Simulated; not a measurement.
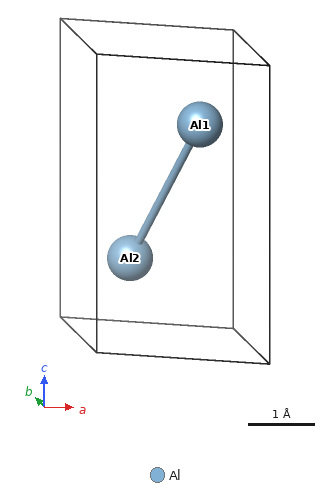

Fig. 1: The structure (ball-and-stick view of the cell of the calculation, seen slightly off an axis; atoms are numbered from 1 in the order of the input).

**Al: a changed input and its effect**

System: Al (P6₃/mmc, 2 atoms in the cell).
Method of run A: DFT PBE+D3(BJ), scalar-relativistic, plane waves, PAW, no spin polarisation.

The structure derives from a Materials Project entry. Text and figures count atoms from 1; the logs count them from 0 in places.

## The input, run A
```yaml
crystal:
  lattice:
    - [2.8038236456, 0.0, 0.0]
    - [-1.4019118228, 2.4281825048, 0.0]
    - [0.0, 0.0, 4.6763983987]
  atoms:
    - { symbol: Al, position: [0.6666666667, 0.3333333333, 0.75] }
    - { symbol: Al, position: [0.3333333333, 0.6666666667, 0.25] }
basis:
  ecutwfc: 420
kpoints:
  mp_grid: { grid: [24, 24, 12] }
hamiltonian:
  xc: pbe
  dispersion: d3bj
scf:
  occupations: { method: gaussian, width: 0.1 }
output:
  forces: true
  stress: true
  eigenvalues: true
```

Launched with:
```bash
dft run input.yaml --threads 1 --pin off --max-ram 2560MiB --backend cpu --events-out ev --progress --plain --runs-dir out
```

Hardware: 1 thread of Arm Neoverse V2, 112 GiB of memory available, shared host.

## Output, shortened to warnings, some set-up lines, iterations and results (run A)
```
Basis set: ecut = 420 eV, 627 PW (Γ), exchange–correlation on 40×40×64 points (8 copies of the dense FFT grid, shifted against one another)
Symmetry: 24 space group operations
k-points: 427 of 6912
Initial density: superposition of atomic densities (neutral atoms: chi_scale 0, normalization atom), corrected by the library's trained network
[...]
SCF iter   1: F=—  HF=-1075.628205 eV  |F-HF|=—  |Δ(HF+E_count)|=         —  Δρ=2.01e-3  dr2=1.53e-3  ethr=1.77e-3  ⟨swp⟩=5.3  Hψ=24323  notcnv=0
SCF iter   2: F=—  HF=-1075.628011 eV  |F-HF|=—  |Δ(HF+E_count)|=   1.94e-4  Δρ=1.25e-3  dr2=5.96e-4  ethr=2.55e-5  ⟨swp⟩=1.0  Hψ=6419  notcnv=0
SCF iter   3: F=—  HF=-1075.627844 eV  |F-HF|=—  |Δ(HF+E_count)|=   1.68e-4  Δρ=4.18e-5  dr2=3.60e-7  ethr=9.94e-6  ⟨swp⟩=1.6  Hψ=3420  notcnv=0
SCF iter   4: F=—  HF=-1075.627870 eV  |F-HF|=—  |Δ(HF+E_count)|=   2.61e-5  Δρ=1.04e-5  dr2=1.81e-8  ethr=6.00e-9  ⟨swp⟩=2.0  Hψ=4169  notcnv=0
SCF iter   5: F=-1075.627870 eV  HF=-1075.627870 eV  |F-HF|=5.64e-11  |Δ(HF+E_count)|=   1.66e-8  Δρ=7.03e-7  dr2=1.44e-10  ethr=3.01e-10  ⟨swp⟩=2.0  Hψ=4183  notcnv=0
SCF iter   6: F=-1075.627870 eV  HF=-1075.627870 eV  |F-HF|=1.82e-12  |Δ(HF+E_count)|=  4.46e-11  Δρ=1.32e-7  dr2=2.22e-12  ethr=2.41e-12  ⟨swp⟩=1.7  Hψ=10567  notcnv=0
SCF 1 converged in 6 iterations: F = -1075.627870 eV  dr2 = 2.22e-12
SCF converged after 6 iterations
Free energy (F): -1075.627870 eV
Harris-Foulkes:  -1075.627870 eV  (|F-HF|=1.82e-12)
Internal energy: -1075.624930 eV  (E = F + TS)
E sigma→0 (E₀):  -1075.626400 eV
Entropy (-TS):   -0.002940 eV (-1.470 meV/atom)
Fermi energy:    8.306450 eV
--- Per-component energies (eV) ---
  E_band       = 22.849307
  E_kinetic    = 46.586104
  E_local      = 20.883912  (includes V_loc(G=0)·N_el)
  E_nonlocal   = 20.915060
  E_hartree    = 0.210070
  E_xc         = -79.945893
  E_vxc        = -58.529859  (∫ρ·V_xc dr)
  E_paw        = -934.792235  (= ΣΔE_a)
  E_vpaw       = -7.426048  (= ΣTr[D̂ρ^β])
  E_aug_tail   = -0.000004  (compensation charges beyond the density's cutoff)
  E_ewald      = -148.783634
  E_disp       = -0.698310  (pairwise vdW)
  E_smearing   = -0.002940  (= −TS)
  E_closure    = 0.000000  (closes the sum)
  Σ components = -1075.627870   (vs F -1075.627870, Δ=0.00e0)
--- Forces (eV/Å), atoms counted from 1 ---
  atom   1  Al    -0.00000000     0.00000000     0.00000000
  atom   2  Al     0.00000000    -0.00000000     0.00000000
  max |Σ_I F_I| component: 4.05e-18 eV/Å
--- Stress (GPa, compression-positive) ---
        0.320927      -0.000000       0.000000
        0.000000       0.320927       0.000000
        0.000000       0.000000      -0.571184
  P = ⅓ Tr σ = 0.0236 GPa (0.236 kbar)
```

For run B the input was changed thus:
```diff
-  mp_grid: { grid: [24, 24, 12] }
+  mp_grid: { grid: [18, 18, 10] }
-  xc: pbe
+  xc: pbesol
```

How does run B compare with run A?

The total energies belong to different methods, so their difference says nothing on which is more stable or more accurate. The pressure goes from 0.02 to −1.34 GPa. The functional changes from PBE to PBEsol. The number of SCF iterations is the same. The irreducible k-points go from 427 to 222. On the same kind of shared host run B took about 0.54 times as long.

## Output, shortened to warnings, some set-up lines, iterations and results (run B)
```
Basis set: ecut = 420 eV, 627 PW (Γ), exchange–correlation on 40×40×64 points (8 copies of the dense FFT grid, shifted against one another)
Symmetry: 24 space group operations
k-points: 222 of 3240
Initial density: superposition of atomic densities (neutral atoms: chi_scale 0, normalization atom), corrected by the library's trained network
[...]
SCF iter   1: F=—  HF=-1049.682511 eV  |F-HF|=—  |Δ(HF+E_count)|=         —  Δρ=2.07e-3  dr2=1.56e-3  ethr=1.77e-3  ⟨swp⟩=5.3  Hψ=12767  notcnv=0
SCF iter   2: F=—  HF=-1049.682273 eV  |F-HF|=—  |Δ(HF+E_count)|=   2.37e-4  Δρ=1.26e-3  dr2=5.91e-4  ethr=2.59e-5  ⟨swp⟩=1.0  Hψ=3342  notcnv=0
SCF iter   3: F=—  HF=-1049.682084 eV  |F-HF|=—  |Δ(HF+E_count)|=   1.89e-4  Δρ=4.64e-5  dr2=4.22e-7  ethr=9.85e-6  ⟨swp⟩=1.7  Hψ=1906  notcnv=0
SCF iter   4: F=—  HF=-1049.682067 eV  |F-HF|=—  |Δ(HF+E_count)|=   1.68e-5  Δρ=8.66e-6  dr2=1.58e-8  ethr=7.04e-9  ⟨swp⟩=2.2  Hψ=2192  notcnv=0
SCF iter   5: F=-1049.682067 eV  HF=-1049.682067 eV  |F-HF|=1.55e-11  |Δ(HF+E_count)|=   1.19e-9  Δρ=1.02e-6  dr2=2.08e-10  ethr=2.63e-10  ⟨swp⟩=1.2  Hψ=1662  notcnv=0
SCF iter   6: F=-1049.682067 eV  HF=-1049.682067 eV  |F-HF|=9.09e-13  |Δ(HF+E_count)|=  2.05e-11  Δρ=1.12e-7  dr2=3.61e-12  ethr=3.47e-12  ⟨swp⟩=1.7  Hψ=5283  notcnv=0
SCF 1 converged in 6 iterations: F = -1049.682067 eV  dr2 = 3.61e-12
SCF converged after 6 iterations
Free energy (F): -1049.682067 eV
Harris-Foulkes:  -1049.682067 eV  (|F-HF|=9.09e-13)
Internal energy: -1049.677055 eV  (E = F + TS)
E sigma→0 (E₀):  -1049.679561 eV
Entropy (-TS):   -0.005012 eV (-2.506 meV/atom)
Fermi energy:    8.248940 eV
--- Per-component energies (eV) ---
  E_band       = 22.502438
  E_kinetic    = 46.713569
  E_local      = 20.615574  (includes V_loc(G=0)·N_el)
  E_nonlocal   = 20.997653
  E_hartree    = 0.208862
  E_xc         = -79.280698
  E_vxc        = -58.911734  (∫ρ·V_xc dr)
  E_paw        = -909.527894  (= ΣΔE_a)
  E_vpaw       = -7.330343  (= ΣTr[D̂ρ^β])
  E_aug_tail   = -0.000005  (compensation charges beyond the density's cutoff)
  E_ewald      = -148.783634
  E_disp       = -0.658758  (pairwise vdW)
  E_core_change = 0.038278  (= ΣΔE_core)
  E_smearing   = -0.005012  (= −TS)
  E_closure    = 0.000000  (closes the sum)
  Σ components = -1049.682067   (vs F -1049.682067, Δ=0.00e0)
--- Forces (eV/Å), atoms counted from 1 ---
  atom   1  Al    -0.00000000     0.00000000     0.00000000
  atom   2  Al     0.00000000    -0.00000000     0.00000000
  max |Σ_I F_I| component: 2.31e-18 eV/Å
--- Stress (GPa, compression-positive) ---
       -1.328749       0.000000       0.000000
        0.000000      -1.328749       0.000000
        0.000000       0.000000      -1.365926
  P = ⅓ Tr σ = -1.3411 GPa (-13.411 kbar)
```

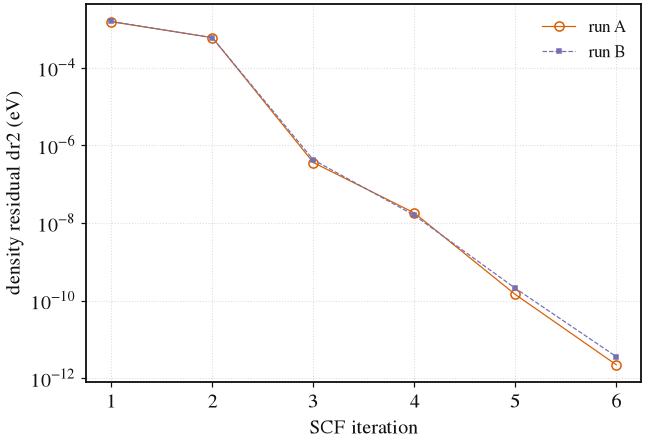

Fig. 2: Convergence of the two runs: density residual dr2 against the SCF iteration. Run A takes 6 iterations in all, and run B takes 6.

## The two runs side by side

```tsv
quantity	run A	run B
outcome	converged	converged
free energy per atom (eV)	−537.8139	−524.8410
energy per atom, smearing taken to zero (eV)	−537.8132	−524.8398
gap on the mesh (eV)	0.00	0.00
pressure (GPa)	0.02	−1.34
largest force (eV/Å)	0.000	0.000
SCF iterations	6	6
irreducible k-points	427	222
plane waves at Γ	627	627
wall time (shared host)	4.6 s	2.5 s
```
